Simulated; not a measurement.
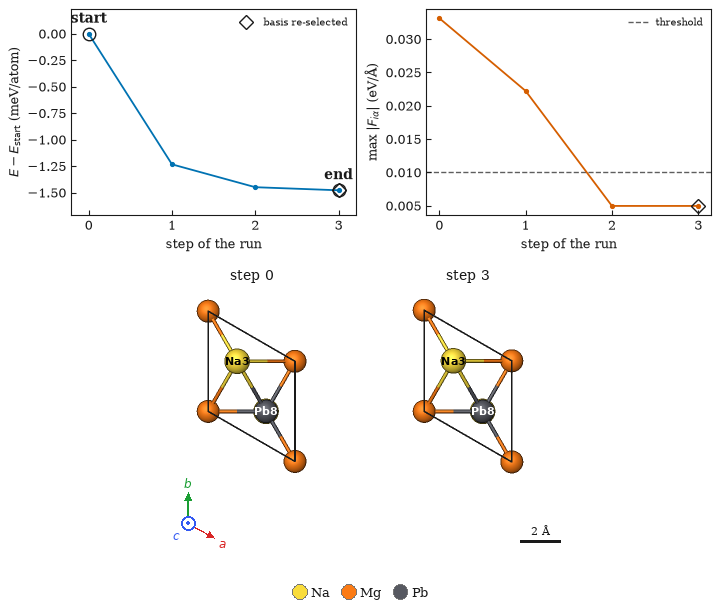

First and last geometry of a relaxation of a crystal of Na2MgPb (built on the database type), with the history of the run. A ball-and-stick model of the cell of the calculation, seen along the c axis.

Case: structure reported for this formula (P6_3/mmc, No. 194).

The calculation used DFT PBE, scalar-relativistic, plane waves, PAW.

Input
```yaml
crystal:
  lattice:
    - [5.1100000808, 0.0, 0.0]
    - [-2.5550000404, 4.4253898833, 0.0]
    - [0.0, 0.0, 10.171]
  atoms:
    - { symbol: Na, position: [0.3333333333, 0.6666666667, 0.5808] }
    - { symbol: Na, position: [0.6666666667, 0.3333333333, 0.0808] }
    - { symbol: Na, position: [0.3333333333, 0.6666666667, 0.9192] }
    - { symbol: Na, position: [0.6666666667, 0.3333333333, 0.4192] }
    - { symbol: Mg, position: [0.0, 0.0, 0.25] }
    - { symbol: Mg, position: [0.0, 0.0, 0.75] }
    - { symbol: Pb, position: [0.3333333333, 0.6666666667, 0.25] }
    - { symbol: Pb, position: [0.6666666667, 0.3333333333, 0.75] }
basis:
  ecutwfc: 420
kpoints:
  mp_grid: { grid: [12, 12, 4] }
hamiltonian:
  xc: pbe
scf:
  occupations: { method: gaussian, width: 0.1 }
output:
  forces: true
  stress: true
  eigenvalues: true
relax:
  adjacent_minimum: "off"
  f_tol: 0.01
  max_steps: 80
  cell: { stress_tol: 0.05 }
```

Run as
```bash
dft run input.yaml --threads 1 --pin off --max-ram 2560MiB --backend cpu --events-out ev --progress --plain --runs-dir out
```

Q: What do the curves and the structures tell?

A: It converged. The energy falls by 1.5 meV per atom in 2 accepted moves (3 points after the start). The largest force component goes from 0.033 to 0.005 eV/Å. The pressure goes from 0.59 to 0.01 GPa. The SCF was repeated once at an unchanged geometry on a basis and grid sized afresh for the cell, which shifted the energy by less than 0.05 meV per atom at most. The largest moves relative to the cell, 0.010 Å, are those of Na1, Na2, Na3 and Na4. Na2 goes along −c. Pb and Mg stay in place. The drawn cell changes as follows: a = b 5.110 → 5.158 Å (+0.9 %), c 10.171 → 10.230 Å (+0.6 %); the volume changes by +2.5 %. Among the contacts that change: Na1–Na3 3.442 → 3.482 Å, Na1–Pb8 3.416 → 3.450 Å, Na1–Mg6 3.416 → 3.450 Å, Mg5–Pb7 2.950 → 2.978 Å. The space group stays P6_3/mmc (No. 194).

Time and hardware: the PBE cell relaxation behind this (8 atoms in its input) took 39 s of wall time on one thread of AMD EPYC 9R45 (Zen 5), with a peak memory of 0.82 GiB. The host was shared, and the program was a development build.
